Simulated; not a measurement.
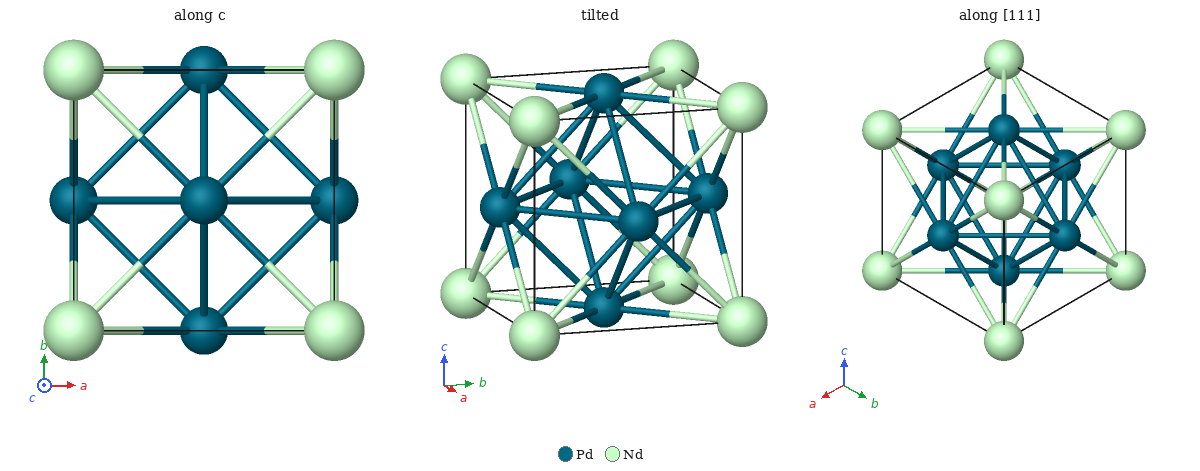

The figure gives a ball-and-stick picture of the atoms, viewed along the c axis, slightly off an axis and along [111]. The conventional unit cell is outlined; an atom on or near a face, edge or corner is repeated at each equivalent position.

Counted as bonded: Nd–Pd up to 3.28 Å, Pd–Pd up to 3.28 Å (cut-off distances).

> What is the chemical formula?

NdPd3. The cell holds 1 Nd, 3 Pd, counting shared atoms by their share.

> Which textbook structure type do you recognise?

Cu₃Au (L1₂) type.

> How do the bonded atoms link up through the crystal?

The bonds build a three-dimensional framework.

Provenance: a structure as deposited in the Crystallography Open Database. Earlier steps of the study may have refined or changed the cell and positions. It was the input of a calculation with the program.

Time and hardware: the run behind this (8 atoms in its input) needed 33 s of wall time on 2 threads (processor not recorded). The program was a development build.
